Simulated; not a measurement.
Input of the run:

```yaml
crystal:
  lattice:
    - [-2.62333646, 4.776753505, 4.441674725]
    - [2.62333646, -4.776753505, 4.441674725]
    - [2.62333646, 4.776753505, -4.441674725]
  atoms:
    - { symbol: Si, position: [0.26034098, 0.84494489, 0.41539609] }
    - { symbol: Si, position: [0.0704512, 0.15505511, 0.91539609] }
    - { symbol: Si, position: [0.73965902, 0.15505511, 0.58460391] }
    - { symbol: Si, position: [0.9295488, 0.84494489, 0.08460391] }
    - { symbol: O, position: [0.5, 0.0, 0.5] }
    - { symbol: O, position: [0.0, 0.0, 0.0] }
    - { symbol: O, position: [0.79317541, 0.0, 0.29317541] }
    - { symbol: O, position: [0.20682459, 0.5, 0.20682459] }
    - { symbol: O, position: [0.20682459, 0.0, 0.70682459] }
    - { symbol: O, position: [0.79317541, 0.5, 0.79317541] }
    - { symbol: O, position: [0.86931113, 0.11931113, 0.75] }
    - { symbol: O, position: [0.13068887, 0.88068887, 0.25] }
hamiltonian:
  xc: lda
  pseudopotentials: { kind: paw }
kpoints:
  mp_grid: { grid: [6, 6, 6] }
  band_path:
    path:
      - [[0.0, 0.0, 0.0], [0.3254019083, -0.3254019083, -0.3254019083], [0.2915581838, -0.3592456328, -0.2915581838], [0.0, -0.5, 0.0], [-0.25, -0.25, -0.25], [0.0, 0.0, -0.5], [-0.3254019083, 0.3254019083, -0.6745980917], [-0.5, 0.5, -0.5], [0.0, 0.0, 0.0], [-0.4661562755, -0.4661562755, 0.4661562755], [-0.5, 0.0, 0.0], [-0.25, -0.25, -0.25]]
      - [[-0.2915581838, -0.6407543672, 0.2915581838], [-0.4661562755, -0.4661562755, 0.4661562755]]
      - [[-0.5338437245, 0.4661562755, -0.4661562755], [-0.5, 0.5, -0.5]]
    npoints: 10
scf:
  occupations: { method: fermi_dirac, width: 0.05 }
  n_extra_bands: 30
output:
  forces: true
  stress: true
  eigenvalues: true
  fatbands: true
```

System: SiO$_{2}$, space group Imma (No. 74), 12 atoms in the primitive cell.

Level of theory: LDA, built-in PAW, no spin polarisation, no spin-orbit coupling, 6×6×6 k mesh, 420 eV cutoff, Fermi-Dirac smearing of 0.05 eV.

What will the band structure and density of states look like? The path is Γ–X–L–T–W–R–X1–Z–Γ–Y–S–W|L1–Y|Y1–Z.

An insulator. The gap along this path is 5.42 eV and direct: both edges lie at Γ. At Z the top valence band lies only 0.02 eV lower. The top valence level at Γ is a single band, not degenerate (spin aside). The top valence band spans 0.4 eV and the lowest conduction band 2.5 eV. The direct gaps are 8.14 eV at X1, 7.35 eV at Z and 8.14 eV at X.

The PAW data sets were made with another functional. LDA, GGA and most meta-GGA functionals understate gaps. The usual form of SiO2 is α-quartz. In reduced coordinates of the cell that was run, X is (0.325, −0.325, −0.325), L is (0.292, −0.359, −0.292), T is (0, −0.5, 0), W is (−0.25, −0.25, −0.25), R is (0, 0, −0.5), X1 is (−0.325, 0.325, −0.675), Z is (−0.5, 0.5, −0.5), Y is (−0.466, −0.466, 0.466), S is (−0.5, 0, 0), L1 is (−0.292, −0.641, 0.292) and Y1 is (−0.534, 0.466, −0.466).

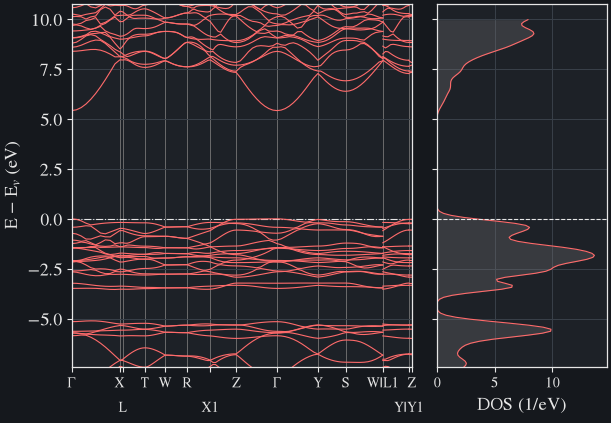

Band structure and density of states. Energies are counted from the top of the valence band. The DOS curve is built from the levels of the k mesh with Gaussians 0.55 eV wide, which also blur the band edges; ripples of that width can come from the mesh.

The LDA band structure behind this (12 atoms in its input) took 34 s (wall time) on 4 threads of Arm Neoverse V2, with a peak memory of 1.1 GiB. Command: `dft run input.yaml --threads 4 --pin off --max-ram 11264MiB --backend cpu --events-out ev --progress --plain --runs-dir out`. The host was shared with other jobs. The program was a development build.
